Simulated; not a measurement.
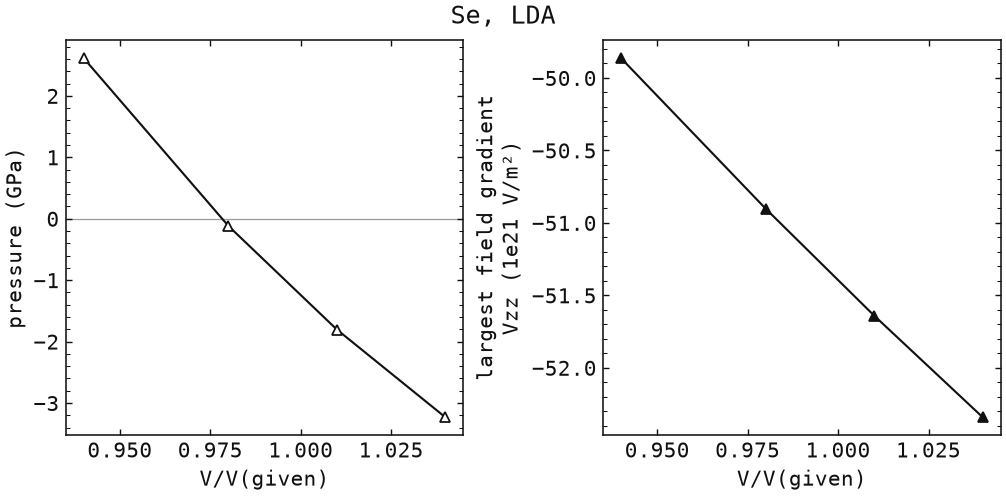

Caption: Pressure and largest field gradient Vzz against V/V(given) for Se, space group P3_121 (No. 152).

V(given) is 27.26 Å³/atom.

The pressure falls from 2.612 GPa at V/V(given) 0.94 to −3.233 GPa at 1.04, and changes sign near 0.98. The largest field gradient Vzz falls from −49.864 1e21 V/m² at V/V(given) 0.94 to −52.342 1e21 V/m² at 1.04.

How it was computed, with an electronic-structure code: periodic Kohn-Sham DFT of a crystal at fixed atoms, scaled to the stated factor times the given cell; pressure positive in compression. Level: LDA.

| setting | value |
| --- | --- |
| method | all-electron PAW |
| relativity | scalar |
| k mesh | 6×6×5 |
| occupations | Fermi–Dirac |
| smearing width | 0.03 eV |
| nucleus | Gaussian |

Cell as given: a = 4.366 Å, b = 4.366 Å, c = 4.954 Å, α = 90.00°, β = 90.00°, γ = 120.00°; 3 atoms.

Note: the atomic fractions, and in a volume scan the shape, are frozen while scaling, which makes layered, chain and framework solids too stiff.

Cost: 4 timed runs behind this (inputs of 3 atoms) needed 6.4 to 6.9 s of wall time each, on one thread of Arm Neoverse V1. Launch command: `dft run input.yaml --threads 1 --pin off --max-ram 4096MiB --backend cpu --events-out ev --progress --plain --runs-dir out`. The hosts were shared, and the program was a development build.
